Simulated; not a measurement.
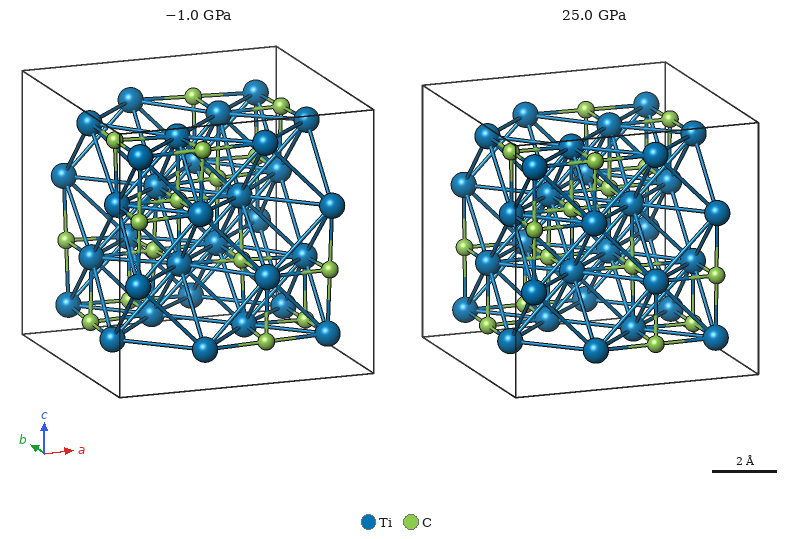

Solid Ti2C (set up in Fd-3m), relaxed (cell and atoms) at several target pressures. The picture shows the first and the last member. A ball-and-stick model of the conventional cell (4 times the calculation's cell), seen slightly off an axis. Lengths and directions refer to the drawn axes.

Computed with an electronic-structure code: DFT r2SCAN, scalar-relativistic, plane waves, PAW. (plane-wave cutoff 500 eV; k-point mesh 8 × 8 × 8; occupations gaussian; smearing width 0.1 eV; no spin polarisation; cell and atoms relaxed; force threshold 0.008 eV/Å)

| pressure (GPa) | volume (Å³/atom) | a (Å) |
| --- | --- | --- |
| −1.0 | 13.437 | 8.640 |
| 0.0 | 13.345 | 8.620 |
| 1.0 | 13.257 | 8.601 |
| 4.0 | ? | ? |
| 12.0 | 12.445 | 8.422 |
| 25.0 | 11.720 | 8.255 |

### Fill in the missing row.

Murnaghan's form V = V₀(1 + B′P/B₀)^(−1/B′), with V₀ = 13.345 Å³ from the row at zero pressure, fits the other rows with B₀ = 151 GPa and B′ = 3.61 (largest miss 0.002 Å³). At 4.0 GPa it gives 13.345 × (1 + 3.61 × 4.0/151)^(−1/3.61) = 13.012 Å³ per atom. The calculation gives 13.010 Å³/atom (a = 8.547 Å). The estimate is 0.002 Å³/atom too high. From the first member to the last: Ti–Ti 3.214 → 2.973 Å, Ti–Ti 3.057 → 2.919 Å, C–Ti 2.105 → 2.045 Å.

The whole series:

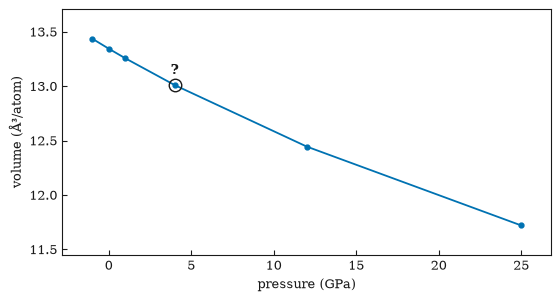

Whether another phase lies lower wasn't checked.

Time and hardware: 6 of the runs behind this (inputs of 12 atoms) took 54 to 98 s of wall time each (median 65 s), on 2 threads of Arm Neoverse V2 or virtual AMD Turin (Zen 5). For example: r2SCAN cell relaxation, 98 s. Launch command: `dft run input.yaml --threads 2 --pin off --max-ram 5120MiB --backend cpu --events-out ev --progress --plain --runs-dir out`. The hosts were shared, and the program was a development build.
